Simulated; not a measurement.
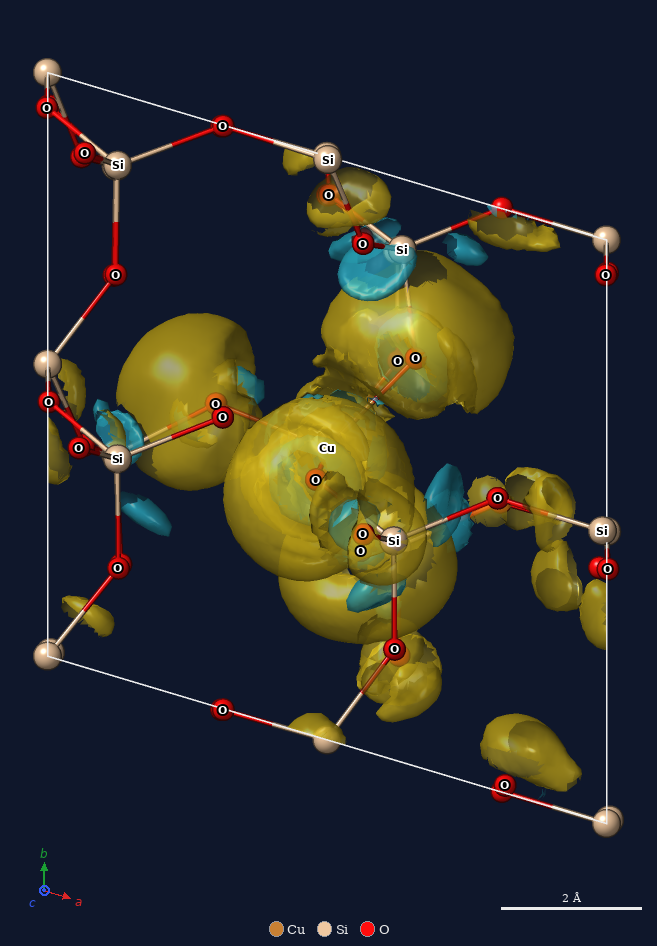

Figure. Cu on a silicon site in SiO2 (48-site supercell, charge −1 at the neutral defect's positions). Change of density from the neutral defect, for each electron added, positive where density is gained: yellow surfaces at +0.006 and cyan ones at −0.006 1/Å³, in the supercell (defect at the centre) seen along the c axis (the regions close to the nuclei are left out). Cores are masked to 0.9 Å (Cu), 0.8 Å (Si) and 0.6 Å (O).

Host space group I-42d; k mesh 2×2×2, Gaussian smearing of 0.05 eV; spin-polarised; the charge is compensated by a uniform background, with no correction for the cell's size. Periodic copies of the defect are only 9.5 Å apart, so its states may overlap. The defect started at one place with small seeded moments; other sites and spin states weren't tried.

Theory: DFT PBE, scalar-relativistic, plane waves, PAW.

In a PAW calculation such maps are meaningful between the atoms, not at the nuclei.

Question: Where does the charge come from or go?

Answer: The map is the change of the whole density, so it holds the host's screening as well as the carrier: about 70 % of it stands above the even share that like atoms far from the site hold, and about 55 % lies on the five atoms within 1.9 Å of the site, out of 48. The largest shares are on four O atoms 1.8 Å from the site (50 % together) and the Cu atom at the site (under 10 %).
- Shares are sums over atomic cells sized by the Bader volumes.
- The moment goes from 3.0 to 2.0 μB.
- The moment changes by about one μB, so the electron added is of one spin; this alone doesn't say whether it belongs to the defect or to a host band.

Run times: 14 min (charged defect), 7.4 s (perfect supercell) and 3.8 min (neutral defect), on 4 threads of Arm Neoverse V1, on a shared host.
